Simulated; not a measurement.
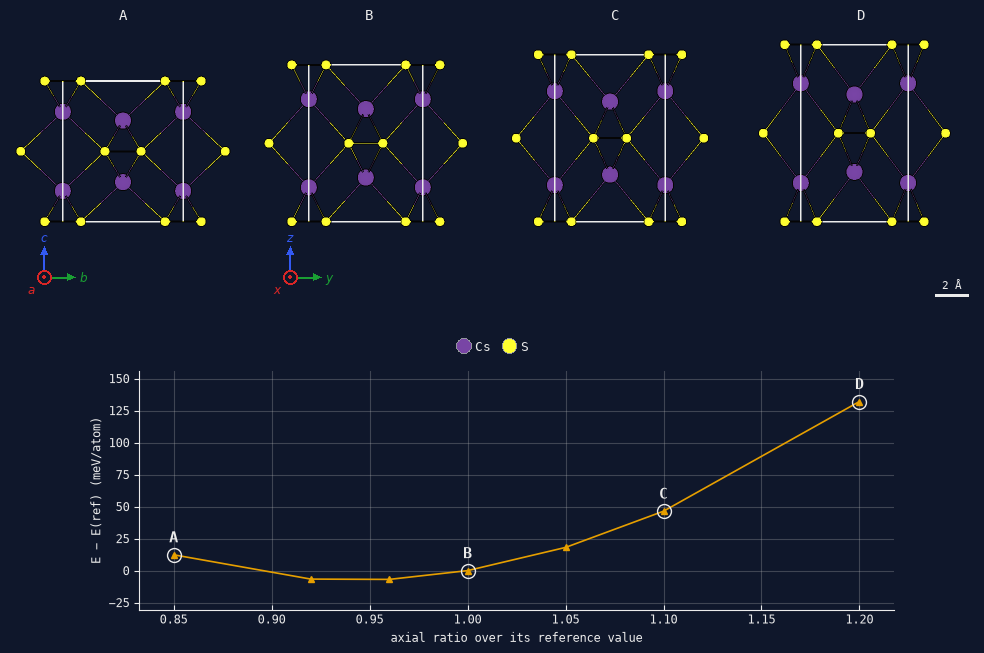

Energy scan for solid CsS (Immm), in which the ratio of the cell's length along z to its lengths across, counted as 1 for the reference, is changed at fixed volume (a c/a path), with the atoms kept at their fractional coordinates. x, y and z are the Cartesian axes of the input. The lettered frames are marked on the plot. The picture is a ball-and-stick view of the conventional cell (2 times the calculation's cell), seen along the a axis. Lengths and directions refer to the drawn axes.

The calculation used DFT LDA, scalar-relativistic, plane waves, PAW. Settings: plane-wave cutoff 420 eV; k-point mesh 8 × 8 × 8; occupations gaussian; smearing width 0.05 eV; no spin polarisation. Energies (free energies at the smearing named) are counted from the cell as listed in its source, which wasn't relaxed.

What does the scan show?

Of the computed points the lowest is at the relative ratio 0.96, −6.9 meV/atom. The end points stand at 12.4 meV/atom (0.85) and 132.1 meV/atom (1.20). The unrelaxed reference is under a pressure of −1.8 GPa. The distortion keeps the space group Immm. At the relative ratio 1.20 the cell of the drawing goes a 5.232 → 4.924 Å, b 6.992 → 6.580 Å, c 9.615 → 10.858 Å.

The computed points:

| axial ratio over its reference value | E − E(ref) (meV/atom) |
| --- | --- |
| 0.85 | 12.4 |
| 0.92 | −6.6 |
| 0.96 | −6.9 |
| 1.00 | 0.0 |
| 1.05 | 18.1 |
| 1.10 | 46.4 |
| 1.20 | 132.1 |

Cost: 7 of the runs behind this (LDA single point; inputs of 4 atoms) needed 12 to 13 s of wall time each (median 12 s), on one thread (processor not recorded). The program was a development build.
